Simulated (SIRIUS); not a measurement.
System: Li.

Input file:

```
{
  "control": {
    "processing_unit": "cpu",
    "std_evp_solver_name": "lapack",
    "gen_evp_solver_name": "lapack",
    "verbosity": 2,
    "print_forces": true,
    "ortho_rf": true,
    "use_second_variation": true,
    "rmt_max": 3.0,
    "num_bands_to_print": 10,
    "save_wf": true
  },
  "parameters": {
    "electronic_structure_method": "full_potential_lapwlo",
    "xc_functionals": ["XC_GGA_X_PBE", "XC_GGA_C_PBE"],
    "core_relativity": "dirac",
    "valence_relativity": "iora",
    "num_fv_states": 10,
    "smearing": "fermi_dirac",
    "smearing_width": 0.0018374661,
    "pw_cutoff": 20,
    "gk_cutoff": 3.0,
    "lmax_apw": 10,
    "lmax_rho": 8,
    "lmax_pot": 8,
    "num_mag_dims": 0,
    "auto_rmt": 0,
    "ngridk": [10, 10, 5],
    "shiftk": [0, 0, 0],
    "num_dft_iter": 80,
    "energy_tol": 1e-07,
    "density_tol": 1e-05,
    "use_symmetry": true
  },
  "settings": {"tol_ne": 1e-10},
  "iterative_solver": {"type": "exact"},
  "mixer": {"type": "anderson", "beta": 0.5, "max_history": 8},
  "unit_cell": {
    "lattice_vectors": [[5.8789379737, 0.0, 0.0], [-2.9394689869, 5.0913096326, 0.0], [0.0, 0.0, 9.6243751527]],
    "atom_types": ["Li"],
    "atom_files": {"Li": "Li.json"},
    "atoms": {"Li": [[0.66777, 0.336748, 0.755337], [0.330893, 0.671428, 0.245659]]}
  }
}
```

Run with:

```sh
OMP_NUM_THREADS=1 sirius.scf --input=sirius_start.json --output=start.json
OMP_NUM_THREADS=1 sirius.scf --input=sirius.json --output=output.json --task=1
```

Below, planes, directions and counts refer to the conventional cell (a = 5.39 Å, b = 3.11 Å, c = 5.09 Å, α = 90.00°, β = 90.00°, γ = 90.00°).

Space group C2/m (the symbol depends on the tolerance).

The calculation used SIRIUS, Kohn-Sham DFT of a periodic cell, PBE, all-electron FP-LAPW.

> What will maps of the electron density show?

Li–Li (3.11 Å): the density is about 0.05 e/Å³ at the midpoint.

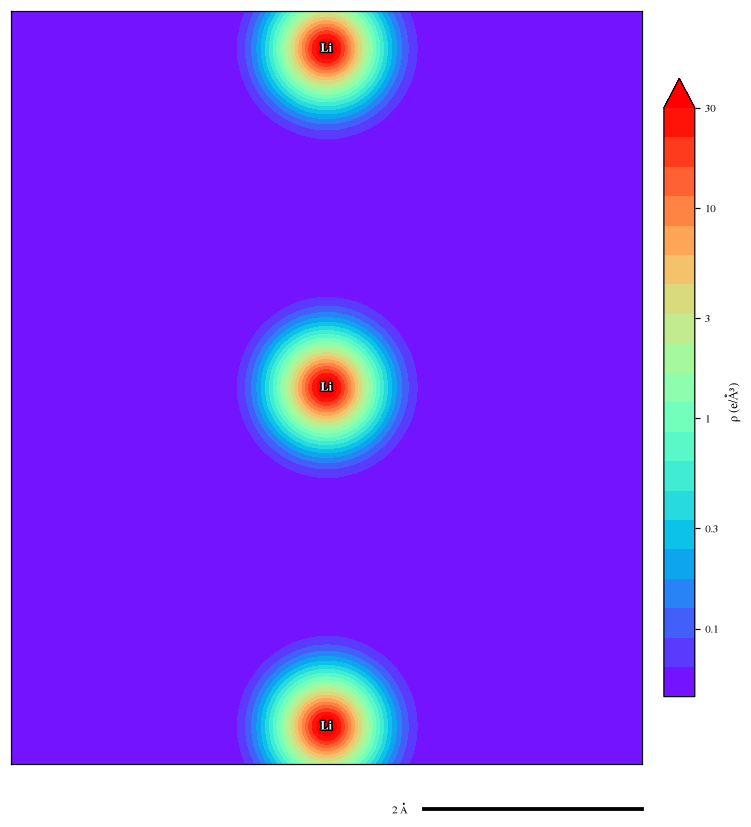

Computed electron density on the (11̄0) plane of the conventional cell. Atoms just off the plane (Li, 0.9 Å away) can leave unmarked features too.

The PBE single point behind this (2 atoms in its input) took 56 s of wall time on one thread of Arm Neoverse V1. The host was shared with other jobs, which can slow a run.
